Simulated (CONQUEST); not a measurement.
**Energy of HfO$_{2}$ along an even scaling of the cell**

System: HfO$_{2}$ (12 atoms in the cell).
Method: Kohn-Sham DFT of a periodic cell, LDA, PseudoDojo NC LDA, no spin polarisation (CONQUEST 1.3).

The 7 runs differ only in the geometry, by an even scaling of the cell at fixed fractional positions. The structure derives from a Materials Project entry.

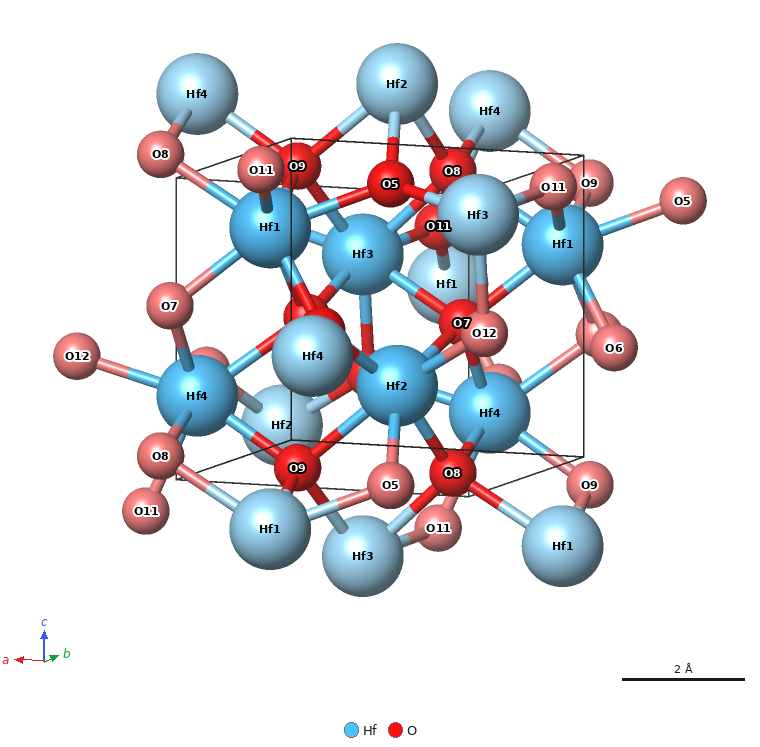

Figure 1. The structure of run 4 (ball-and-stick view of the cell of the calculation, set on other vectors, seen at an oblique angle; neighbours outside the cell are drawn fainter; atoms are numbered from 1 in the order of the input).

## Input of run 4
```
IO.Title HfO2
IO.Coordinates coords.dat
IO.FractionalAtomicCoords T
IO.Iprint 2
IO.Iprint_init 1
General.NumberOfSpecies 2
General.PseudopotentialType hamann
AtomMove.TypeOfRun static
AtomMove.FullStress T
Grid.PointsAlongX 60
Grid.PointsAlongY 60
Grid.PointsAlongZ 60
DM.SolutionMethod diagon
Diag.MPMesh T
Diag.GammaCentred T
Diag.MPMeshX 4
Diag.MPMeshY 4
Diag.MPMeshZ 4
Diag.kT 0.00183747
minE.SCTolerance 1e-6
SC.MaxIters 100
IO.AtomChargeOutput T
%block ChemicalSpeciesLabel
1 178.490 Hf
2 16.000 O
%endblock
```

Command:
```bash
Conquest
```

Lattice vectors (Å) and fractional positions of run 4:
```
   5.004764    0.000000    0.000000
   0.000000    5.032685    0.000000
   0.000000    0.000000    5.219463
Hf  0.732521  0.741440  0.966994
Hf  0.732521  0.241440  0.533006
Hf  0.267479  0.741440  0.466994
Hf  0.267479  0.241440  0.033006
O   0.928645  0.879267  0.632127
O   0.928645  0.379267  0.867873
O   0.539883  0.492292  0.233949
O   0.539883  0.992292  0.266051
O   0.460117  0.992292  0.766051
O   0.460117  0.492292  0.733949
O   0.071355  0.879267  0.132127
O   0.071355  0.379267  0.367873
```

Run 2 has the same physical settings and fractional positions; its lattice vectors (Å) are:
```
   4.937123    0.000000    0.000000
   0.000000    4.964667    0.000000
   0.000000    0.000000    5.148921
```

## Results, with one run withheld

```csv
run,volume per atom (Å³),"free energy per atom, from the lowest run given (meV)",pressure (GPa),gap on the mesh (eV)
1,10.298,15.09,12.01,4.38
2,10.517,?,?,?
3,10.736,0.00,−0.29,4.24
4,10.955,4.03,−5.63,4.17
5,11.175,15.12,−10.42,4.10
6,11.394,32.24,−14.60,4.03
7,11.613,54.84,−18.39,3.96
```

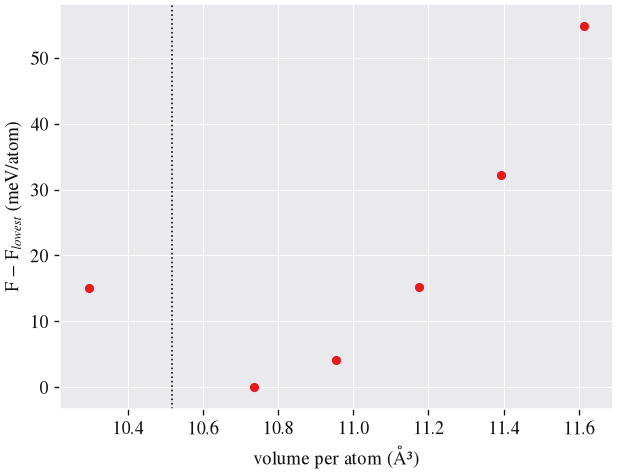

Figure 2. Free energy per atom of the runs given; the dotted line marks run 2.

What should run 2 give?

A cubic polynomial in V^(−2/3) (the Birch–Murnaghan form), fitted to the 6 runs given, misses them by at most 0.07 meV per atom. With x = V^(−2/3) − 0.20201 Å⁻², it reads F = 6.4014 − 3532.9 x + 4.8263e+05 x² + 51863 x³ (meV per atom). At run 2 it gives 3.35 meV per atom, and the run itself gives 3.39. The slope of the fit gives a pressure −dF/dV of 5.43 GPa there, and the run prints 5.31 GPa. The two needn't agree exactly: the fit is approximate, and the printed stress carries an error of its own. The fit has its minimum at 10.721 Å³ per atom, where V d²F/dV² gives 271 GPa. Cell shape and fractional positions are held, so this is the stiffness under even scaling; the relaxed bulk modulus wasn't computed. The gap on the mesh goes, without turning, from 4.38 eV in run 1 to 3.96 eV in run 7; run 2 has 4.31 eV. These are gaps of this functional on this mesh, which can miss the band edges; they aren't the measured gap.

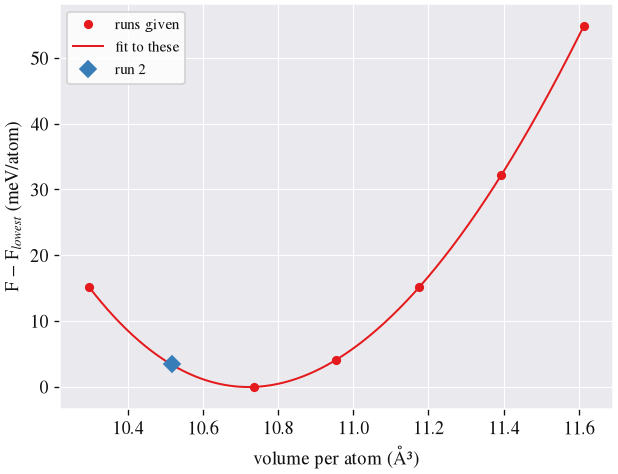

Figure 3. The fit and the withheld run.

## Some lines of the output (run 2)
```
[...]
      Using Fermi-Dirac smearing
          DFT Total Energy                 :      -357.826406588031602 Ha
          DFT Total Energy                 :      -358.426977909258312 Ha
          DFT Total Energy                 :      -358.699340620737530 Ha
          DFT Total Energy                 :      -358.691845291535628 Ha
          DFT Total Energy                 :      -358.699429961293390 Ha
          DFT Total Energy                 :      -358.700166140495526 Ha
          DFT Total Energy                 :      -358.700192521325221 Ha
          DFT Total Energy                 :      -358.700192641575825 Ha
      |* DFT total energy        =      -358.700192641575825 Ha
    force: Average pressure:      5.31336327 GPa
```

Notes: Spin–orbit coupling is left out, which matters for Hf. With a small basis of atomic orbitals these values can differ much from converged plane-wave results.

Time and hardware: 7 timed runs behind this (LDA equation of state) took 2.2 to 2.5 min of wall time each (median 2.3 min), on one thread of Intel Xeon Gold 6455B (Sapphire Rapids). The hosts were shared with other jobs, which can slow a run.
